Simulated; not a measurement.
RbO: density-of-states calculation

RbO (Immm, 4 atoms in the cell), computed with DFT revPBE0, scalar-relativistic, plane waves, PAW, no spin polarisation.

The structure derives from an entry of the Crystallography Open Database. Figures and captions count atoms from 1; the log counts them from 0 in places.

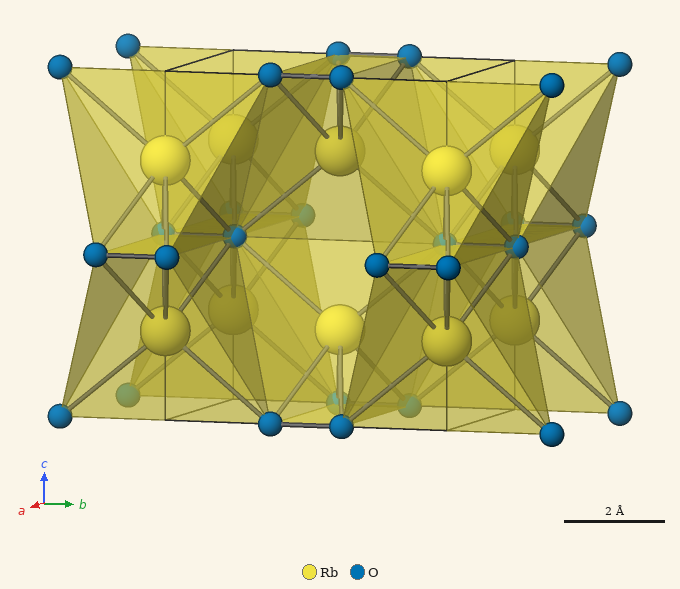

**Figure 1.** The structure (polyhedral view of the cell 2 times as large as that of the calculation, set on its symmetry axes, seen slightly off an axis; polyhedra are completed across the faces of the cell). An atom can appear more than once, as a periodic image.

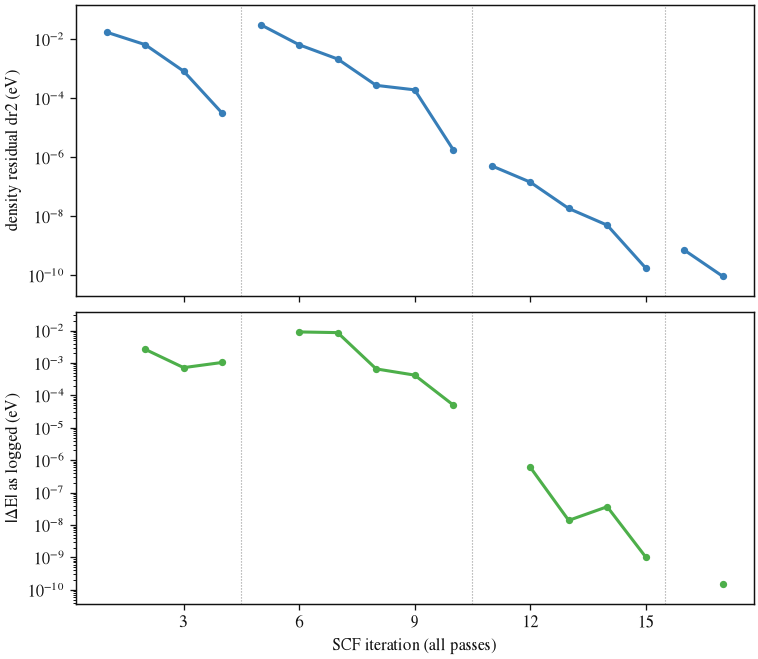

**Figure 2.** Convergence of the self-consistent field: density residual dr2 and size of the energy change against the SCF iteration. The run starts with a semilocal functional; after that each stretch between dotted lines is one SCF of the hybrid functional between two exact rebuilds of the exchange operator by the outer loop. Early passes are stopped at a loose threshold. The passes take 4, 6, 5 and 2 iterations.

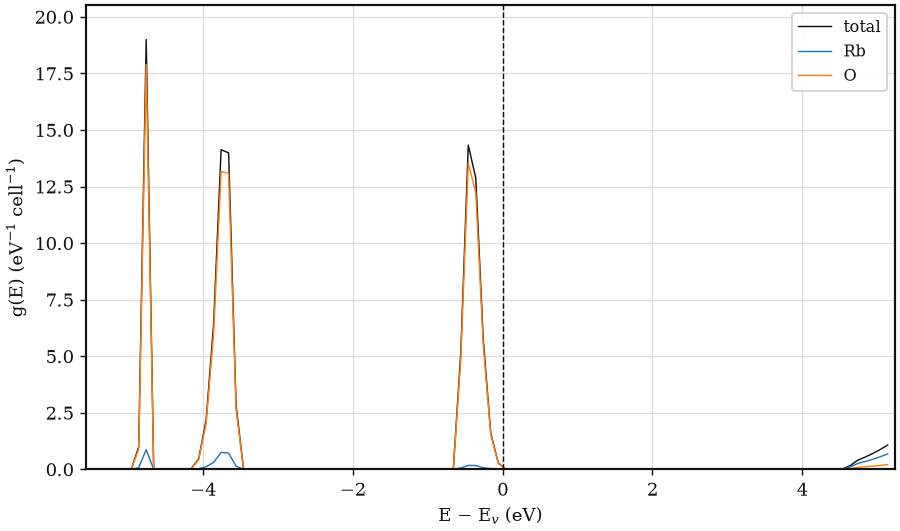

**Figure 3.** Density of states (projected on Löwdin-orthogonalised atomic shells), with energies from the valence-band top. There is a gap of 4.48 eV on the k-point mesh.

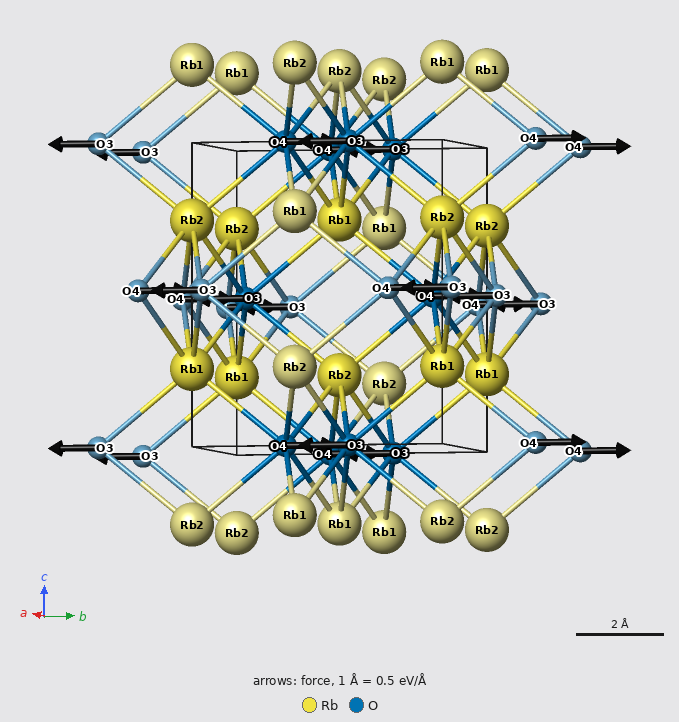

**Figure 4.** Forces on the atoms as black arrows (ball-and-stick view of the cell 2 times as large as that of the calculation, set on its symmetry axes, seen at an oblique angle; neighbours outside the cell are drawn fainter; atoms are numbered from 1 in the order of the input). The largest act on O3, O4 (0.61 eV/Å). The geometry is not a stationary point of this energy.

The input and output of the run follow.

**The input**
```yaml
crystal:
  lattice:
    - [-2.0941265492, 3.000808063, 3.537260647]
    - [2.0941265492, -3.000808063, 3.537260647]
    - [2.0941265492, 3.000808063, -3.537260647]
  atoms:
    - { symbol: Rb, position: [0.2559265355, 0.2559265355, 0.0] }
    - { symbol: Rb, position: [0.7440734645, 0.7440734645, 0.0] }
    - { symbol: O, position: [0.6263556685, 0.0, 0.6263556685] }
    - { symbol: O, position: [0.3736443315, 0.0, 0.3736443315] }
basis:
  ecutwfc: 420
  ecutrho_ratio: 4
kpoints:
  mp_grid: { grid: [4, 4, 4] }
hamiltonian:
  xc: revpbe0
scf:
  occupations: { method: gaussian, width: 0.05 }
  n_extra_bands: 11
output:
  forces: true
  stress: true
  eigenvalues: true
  populations: true
  dos: { projected: true, de: 0.02 }
```

Run as:
```bash
dft run input.yaml --threads 4 --pin off --max-ram 8192MiB --backend cpu --events-out ev --progress --plain --runs-dir out
```

**The program's output**
```
Warning: output.stress: scf.convergence.dr2_threshold = 1e-7 eV (the SCF's general default) is looser than the 4e-10 eV advised for a printed stress (1e-10 eV for each atom of the cell: 4). What an SCF threshold leaves in a stress goes as its square root, and in the free energy as the threshold itself, and one threshold admits the most on a small cell: of the crystals measured, under no hybrid functional and no lock of the moments, on runs that ended without the residual-converged pass, on stresses that held no estimate of that error, the worst erred by over 100 MPa in a component at 1e-7 eV an atom and by under 5 at 1e-10. Set scf.convergence.dr2_threshold to 4e-10 eV or tighter. The threshold is an SCF's pass mark: one that does not reach it within its budget of iterations ends unconverged, or closes short of it on a stop that the run arms, and scf.convergence.dr2_threshold's page says what that costs each kind of run
Warning: output.stress: scf.exx.energy_threshold = 1e-6 eV is looser than the 4e-8 eV advised for a stress under a hybrid functional (1e-8 eV for each atom of the cell: 4). Every SCF of the exchange loop can meet its threshold on dr2 while the loop round them stops early: no threshold on dr2 bounds what that leaves in the stress. Set scf.exx.energy_threshold to 4e-8 eV or tighter. The threshold is the loop's pass mark: a loop that does not reach it within its budget of cycles ends unconverged, and scf.exx.energy_threshold's page has the law
scf.n_extra_bands = 11 over 15 filled bands (N_el = 30.0): the run solves 26 bands
Engine: dft, aarch64-unknown-linux-gnu
Pseudopotentials: kind: paw
Pseudopotential: Rb, paw, valence charge 9, recommended cutoff 420 eV (normal), Rb.paw
Pseudopotential: O, paw, valence charge 6, recommended cutoff 420 eV (normal), O.paw
Functional definition: revPBE0
  parameter a = 0.25
  parameter kappa = 1.245
  parameter beta = 0.06672455060314922
  exchange = (1 - a)*pbe_x(kappa = kappa, mu = beta*pi^2/3) + a*exact_x
  correlation = pbe_c(beta = beta)
Crystal: 4 atoms, lattice volume = 88.914 Å³
Basis set: ecut = 420 eV, 1747 PW (Γ), exchange–correlation on 72×72×72 points (8 copies of the dense FFT grid, shifted against one another)
Bands: 26, of which v1, the nominal top of the filled ones, is band 15 counted from 1 (14 counted from 0)
Symmetry: 8 space group operations
Space group: Immm (ITA 71), of the structure as read, at distance tolerance 4.5e-5 Å
k-points: 18 of 64
Non-local potential: Rb, projectors of the file, l = 0: 3, l = 1: 2, l = 2: 2
Non-local potential: O, projectors of the file, l = 0: 2, l = 1: 2, l = 2: 1
PAW form: soft (Blöchl's): semilocal exchange-correlation on the pseudo side does not see the compensation charge
PAW frozen core: Rb, regenerated for the run's functional, and the local potential with it (the file was generated under x = pbe(κ = 0.804, μ = 0.2195149727645171), c = pbe(β = 0.06672455060314922))
PAW frozen core: O, regenerated for the run's functional, and the local potential with it (the file was generated under x = pbe(κ = 0.804, μ = 0.2195149727645171), c = pbe(β = 0.06672455060314922))
PAW one-centre angular grid: Rb, 110 points (default); XC on 64 Gauss nodes
PAW one-centre angular grid: O, 110 points (default); XC on 64 Gauss nodes
Initial density: superposition of atomic densities (neutral atoms: chi_scale 0, normalization atom), corrected by the library's trained network
Initial wavefunctions: pseudopotential atomic-orbital guess
Functional: x = revpbe(κ = 1.245, μ = 0.2195149727645171), c = pbe(β = 0.06672455060314922), warm-up for x = 0.75 revpbe(κ = 1.245, μ = 0.2195149727645171) + 0.25 exact, c = pbe(β = 0.06672455060314922)
SCF iter   1: F=—  HF=-7680.633436 eV  |F-HF|=—  |Δ(HF+E_count)|=         —  Δρ=4.28e-3  dr2=1.73e-2  ethr=1.77e-3  ⟨swp⟩=11.0  Hψ=2563  notcnv=0
preconditioner: auto → none  [insulator: Δε(μ)=2.281 eV  Ē_g=15.601 eV  σ=0.050 eV  W_gap=1.00  n_scr=16 (ndim 8)  ℏωp=20.1 eV  f_vac=0.123  D(μ)=0.00/eV (n_scr^D=0)]
SCF iter   2: F=—  HF=-7680.636085 eV  |F-HF|=—  |Δ(HF+E_count)|=   2.65e-3  Δρ=3.26e-3  dr2=6.56e-3  ethr=5.76e-5  ⟨swp⟩=3.9  Hψ=1258  notcnv=0  defer=5
SCF iter   3: F=—  HF=-7680.635365 eV  |F-HF|=—  |Δ(HF+E_count)|=   7.20e-4  Δρ=1.17e-3  dr2=8.29e-4  ethr=2.19e-5  ⟨swp⟩=3.0  Hψ=925  notcnv=0
iter 4 solved again at ethr=1.01e-7 eV; its pass at ethr=2.76e-6 eV (dr2=3.02e-5 eV) is discarded
SCF iter   4: F=-7680.636449 eV  HF=-7680.636400 eV  |F-HF|=4.88e-5  |Δ(HF+E_count)|=   1.04e-3  Δρ=1.87e-4  dr2=3.15e-5  ethr=1.01e-7  ⟨swp⟩=2.5  Hψ=1760  notcnv=0
SCF 1 stopped early in 4 iterations: F = -7680.636449 eV  dr2 = 3.15e-5
  greatest PAW one-centre occupation: 0.973 electrons in one spin orbital (limit 2), on the Rb atom at site 1 (counted from 0), in its partial waves of l = 0
Initial density: handed on by an earlier stage of this run
Initial wavefunctions: those handed on with the density
Functional: x = 0.75 revpbe(κ = 1.245, μ = 0.2195149727645171) + 0.25 exact, c = pbe(β = 0.06672455060314922)
Frozen-core exchange: fock
SCF iter   1: F=—  HF=-7681.768605 eV  |F-HF|=—  |Δ(HF+E_count)|=         —  Δρ=5.32e-3  dr2=3.11e-2  ethr=1.05e-6  ⟨swp⟩=9.1  Hψ=2509  notcnv=0
preconditioner: auto → none  [insulator: Δε(μ)=4.595 eV  Ē_g=17.465 eV  σ=0.050 eV  W_gap=1.00  n_scr=16 (ndim 8)  ℏωp=19.3 eV  f_vac=0.133  D(μ)=0.00/eV (n_scr^D=0)]
SCF iter   2: F=—  HF=-7681.759509 eV  |F-HF|=—  |Δ(HF+E_count)|=   9.10e-3  Δρ=3.76e-3  dr2=6.48e-3  ethr=1.05e-6  ⟨swp⟩=4.9  Hψ=1581  notcnv=0
SCF iter   3: F=—  HF=-7681.768181 eV  |F-HF|=—  |Δ(HF+E_count)|=   8.67e-3  Δρ=1.71e-3  dr2=2.14e-3  ethr=1.05e-6  ⟨swp⟩=4.6  Hψ=1108  notcnv=0
SCF iter   4: F=—  HF=-7681.767524 eV  |F-HF|=—  |Δ(HF+E_count)|=   6.58e-4  Δρ=5.05e-4  dr2=2.74e-4  ethr=1.05e-6  ⟨swp⟩=3.0  Hψ=901  notcnv=0
SCF iter   5: F=—  HF=-7681.767947 eV  |F-HF|=—  |Δ(HF+E_count)|=   4.23e-4  Δρ=4.58e-4  dr2=1.93e-4  ethr=5.46e-7  ⟨swp⟩=3.3  Hψ=854  notcnv=0
SCF iter   6: F=-7681.767898 eV  HF=-7681.767896 eV  |F-HF|=1.75e-6  |Δ(HF+E_count)|=   5.08e-5  Δρ=4.97e-5  dr2=1.82e-6  ethr=5.46e-7  ⟨swp⟩=3.1  Hψ=851  notcnv=0
SCF 2 stopped early in 6 iterations: F = -7681.767898 eV  dr2 = 1.82e-6
  Residual-converged pass: ⟨swp⟩=5.0  Hψ=1354  notcnv=0  max |occ|·‖R‖ = 6.4e-6 eV (tolerance 6.7e-6 eV)  dr2=1.87e-6  dr2_onsite=9.93e-8  max |Δocc| = 0.0e0
hybrid outer 1: dexx = +1.142e-2 eV, tail = 2.48e-5 eV
Frozen-core exchange: fock
SCF iter   1: F=—  HF=-7681.768024 eV  |F-HF|=—  |Δ(HF+E_count)|=         —  Δρ=4.26e-5  dr2=5.15e-7  ethr=4.14e-7  ⟨swp⟩=6.3  Hψ=1449  notcnv=0
preconditioner: auto → none  [insulator: Δε(μ)=4.481 eV  Ē_g=17.429 eV  σ=0.050 eV  W_gap=1.00  n_scr=16 (ndim 8)  ℏωp=19.3 eV  f_vac=0.143  D(μ)=0.00/eV (n_scr^D=0)]
SCF iter   2: F=—  HF=-7681.768025 eV  |F-HF|=—  |Δ(HF+E_count)|=   6.11e-7  Δρ=2.17e-5  dr2=1.45e-7  ethr=1.49e-9  ⟨swp⟩=4.3  Hψ=990  notcnv=0  defer=4
SCF iter   3: F=—  HF=-7681.768025 eV  |F-HF|=—  |Δ(HF+E_count)|=   1.39e-8  Δρ=8.76e-6  dr2=1.85e-8  ethr=4.21e-10  ⟨swp⟩=3.4  Hψ=896  notcnv=0  defer=1
SCF iter   4: F=—  HF=-7681.768025 eV  |F-HF|=—  |Δ(HF+E_count)|=   3.67e-8  Δρ=2.40e-6  dr2=5.04e-9  ethr=4.84e-11  ⟨swp⟩=4.9  Hψ=1228  notcnv=0  defer=8
SCF iter   5: F=-7681.768025 eV  HF=-7681.768025 eV  |F-HF|=1.00e-11  |Δ(HF+E_count)|=   1.03e-9  Δρ=1.60e-7  dr2=1.78e-10  ethr=1.41e-11  ⟨swp⟩=3.2  Hψ=866  notcnv=0  defer=2
SCF 3 converged in 5 iterations: F = -7681.768025 eV  dr2 = 1.78e-10
  Residual-converged pass: ⟨swp⟩=3.1  Hψ=1001  notcnv=0  max |occ|·‖R‖ = 5.7e-7 eV (tolerance 6.3e-7 eV)  dr2=1.79e-10  dr2_onsite=1.51e-12  max |Δocc| = 0.0e0
hybrid outer 2: dexx = +6.637e-7 eV, tail = 1.20e-8 eV, Δε = 2.78e-3 eV (about 6.97e-5 eV left of the loop's levels), ΔF = 1.26e-2 eV/Å (tail 1.48e-3)
Frozen-core exchange: fock
SCF iter   1: F=—  HF=-7681.768025 eV  |F-HF|=—  |Δ(HF+E_count)|=         —  Δρ=1.81e-6  dr2=7.24e-10  ethr=2.00e-10  ⟨swp⟩=8.0  Hψ=1456  notcnv=0
preconditioner: auto → none  [insulator: Δε(μ)=4.482 eV  Ē_g=17.429 eV  σ=0.050 eV  W_gap=1.00  n_scr=16 (ndim 8)  ℏωp=19.3 eV  f_vac=0.143  D(μ)=0.00/eV (n_scr^D=0)]
SCF iter   2: F=-7681.768025 eV  HF=-7681.768025 eV  |F-HF|=4.55e-12  |Δ(HF+E_count)|=  1.56e-10  Δρ=4.35e-7  dr2=9.33e-11  ethr=2.20e-12  ⟨swp⟩=3.0  Hψ=843  notcnv=0
SCF 4 converged in 2 iterations: F = -7681.768025 eV  dr2 = 9.33e-11
  Residual-converged pass: ⟨swp⟩=3.0  Hψ=805  notcnv=0  max |occ|·‖R‖ = 6.3e-7 eV (tolerance 6.4e-7 eV)  dr2=9.32e-11  dr2_onsite=8.99e-12  max |Δocc| = 0.0e0
hybrid outer 3: dexx = +3.921e-10 eV, tail = 2.13e-10 eV, Δε = 6.99e-5 eV (about 1.06e-5 eV left of the loop's levels), ΔF = 1.89e-4 eV/Å (tail 1.97e-4)
hybrid SCF converged: 3 outer / 13 inner (+4 warm-up), last move |dexx| = 3.92e-10 eV, tail = 2.13e-10 eV
Stability not checked: this state was not tested for a lower state beside it, because the functional holds exact exchange (a hybrid, or Hartree-Fock), whose exchange loop this test does not read (fock_operator; see scf.lower_state_search)
Free energy (F): -7681.768025 eV
Frozen-core exchange: fock
Harris-Foulkes:  -7681.768025 eV  (|F-HF|=4.55e-12)
Internal energy: -7681.768025 eV  (E = F + TS)
E sigma→0 (E₀):  -7681.768025 eV
Fermi energy:    6.685407 eV
--- Per-component energies (eV) ---
  E_band       = -214.651034
  E_kinetic    = 738.554265
  E_local      = -1944.004740  (includes V_loc(G=0)·N_el)
  E_nonlocal   = 436.706758
  E_hartree    = 613.255099
  E_xc         = -318.418227
  E_vxc        = -359.666661  (∫ρ·V_xc dr)
  E_exx        = -90.647655  (= α·E_x^exact, valence–valence)
  E_paw        = -5565.848223  (= ΣΔE_a)
  E_vpaw       = -131.460259  (= ΣTr[D̂ρ^β])
  E_aug_tail   = 0.004668  (compensation charges beyond the density's cutoff)
  E_ewald      = -1550.511225
  E_core_change = -0.858746  (= ΣΔE_core)
  E_smearing   = -0.000000  (= −TS)
  E_closure    = 0.000000  (closes the sum)
  Σ components = -7681.768025   (vs F -7681.768025, Δ=9.09e-13)
--- Forces (eV/Å), atoms counted from 1 ---
  atom   1  Rb     0.00000000     0.00000000     0.05123295
  atom   2  Rb     0.00000000     0.00000000    -0.05123295
  atom   3  O      0.00000000    -0.61218887     0.00000000
  atom   4  O      0.00000000     0.61218887     0.00000000
  max |Σ_I F_I| component: 0.00e0 eV/Å
--- Stress (GPa, compression-positive) ---
        1.421623       0.000000       0.000000
        0.000000      -0.018288       0.000000
        0.000000       0.000000       1.613542
  P = ⅓ Tr σ = 1.0056 GPa (10.056 kbar)
--- Band table (eV; the first three rows and the last of 18) ---
  k-point 0: bands = ["-23.9436", "-23.6385", "-17.1194", "-11.1613", "-7.2644", "-7.1758", "-6.7252", "-6.5421", "-6.4020", "-6.2861", "-0.4039", "0.5419", "0.5468", "3.9536", "4.4445", "8.9263", "10.2801", "11.4092", "12.6343", "13.7084", "13.8844", "14.5647", "15.5735", "17.6052", "17.7680", "18.2048"]
  k-point 1: bands = ["-23.8795", "-23.6679", "-17.1811", "-11.1756", "-7.2740", "-7.1705", "-6.7793", "-6.6707", "-6.4158", "-6.2989", "-0.3716", "0.6174", "0.7385", "3.9284", "4.1892", "9.5295", "11.2370", "12.1884", "12.5560", "13.3514", "14.0569", "14.4680", "14.5736", "16.0632", "17.2041", "17.8432"]
  k-point 2: bands = ["-23.8136", "-23.6969", "-17.2451", "-11.1901", "-7.3127", "-7.3055", "-7.1851", "-6.4187", "-6.3077", "-6.2110", "-0.2911", "0.6970", "0.8885", "3.8688", "3.8909", "10.5313", "10.7369", "11.4282", "12.7921", "13.8736", "14.5617", "15.2434", "15.8656", "16.1851", "17.1399", "17.2421"]
  k-point 17: bands = ["-23.7925", "-23.7561", "-17.2333", "-11.4044", "-7.2360", "-7.0236", "-6.9016", "-6.3292", "-6.1759", "-6.1540", "-0.2755", "0.2692", "0.8641", "4.0483", "4.2370", "9.7602", "11.3785", "11.6244", "12.1947", "13.1359", "14.1388", "14.6647", "15.3414", "15.8337", "15.9130", "16.2305"]
--- Löwdin populations: 4 sites ---
  site symbol       q [e]
     0     Rb      8.1238
     1     Rb      8.1238
     2      O      6.7585
     3      O      6.7585
  spilling = 0.007847 (of n_electrons = 30.000000)
```

**Key numbers**

- outcome: converged
- space group (tolerance 0.01 Å): Immm (71)
- electrons treated: 30
- free energy: −7681.7680 eV
- Fermi energy: 6.685 eV
- gap on the k-point mesh: 4.48 eV
- pressure: 1.01 GPa
- largest force (length of the vector): 0.612 eV/Å
- hardware: 4 threads of Arm Neoverse V2, 24 GiB of memory available, shared host
- wall time: 15 s (CPU time 52 s)
- peak memory: 1.3 GiB

**Remarks**

The program warns: the exchange loop's threshold is looser than advised for the stress; the SCF threshold is looser than advised for the printed stress.
